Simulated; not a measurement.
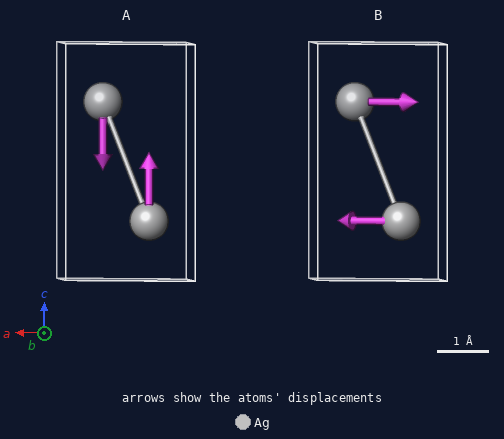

Modes of crystalline Ag at 0.98 times its rest volume, space group P6₃/mmc (No. 194), at the zone centre (one member of each degenerate set). The pink arrows are the displacements of the atoms (eigenvector over the root of the mass), of arbitrary overall length and sign. A ball-and-stick model of the cell of the calculation, seen from a free direction.

The calculation used DFT PBEsol, scalar-relativistic, plane waves, PAW.

The frequencies depend somewhat on the k-mesh and the smearing.

Question: Give the symmetry species and the selection rules of each.

Answer: A is B₁g, silent by symmetry (neither infrared- nor Raman-active) (186 cm⁻¹). B is E₂g, Raman-active by symmetry (74 cm⁻¹). The crystal has a centre of inversion, so no mode is both. In a metal the free carriers screen the infrared response.

Cost: the PBEsol phonon run behind this needed 57 s on one thread of Intel Xeon 6975P-C (Granite Rapids), with a peak memory of 1.3 GiB. The host was shared, so the time is rough. The program was a development build.
